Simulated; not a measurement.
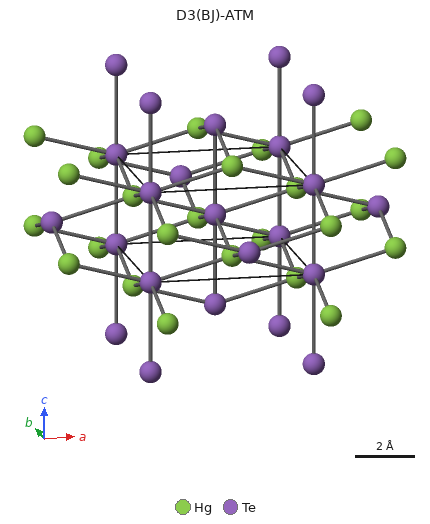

Crystalline HgTe (set up in I-4m2), relaxed (cell and atoms) with several dispersion corrections. The picture shows the result with D3(BJ)-ATM. A ball-and-stick model of the conventional cell (2 times the calculation's cell), seen slightly off an axis. Lengths and directions refer to the drawn axes.

Computed with an electronic-structure code: PBEsol, built-in PAW. Settings: plane-wave cutoff 420 eV; k-point mesh 10 × 10 × 10; occupations fermi-dirac; smearing width 0.05 eV; no spin polarisation; cell and atoms relaxed; force threshold 0.01 eV/Å.

| dispersion correction | volume (Å³/atom) | a (Å) | c (Å) |
| --- | --- | --- | --- |
| D3(BJ)-ATM | 25.539 | 5.696 | 3.148 |
| D3(BJ) | ? | ? | ? |
| D4 | 25.843 | 5.718 | 3.162 |
| none | 26.604 | 5.770 | 3.196 |

Question: Fill in the missing row.

Answer: With D3(BJ) the volume is the smallest of the series, below D3(BJ)-ATM (25.539). The calculation gives 25.371 Å³/atom (a = 5.684 Å, c = 3.142 Å). In order of volume: D3(BJ) < D3(BJ)-ATM < D4 < none; the spread is 4.9 %.

Whether another phase lies lower wasn't checked.

Cost: 4 timed runs behind this (inputs of 2 atoms) needed 33 to 36 s of wall time each, on 2 threads of Intel Xeon 6975P-C (Granite Rapids). Among them: PBEsol+D3(BJ) cell relaxation, 33 s; PBEsol+D4 cell relaxation, 36 s. The times give a sense of scale, and aren't a controlled comparison. The hosts were shared with other jobs. The program was a development build.
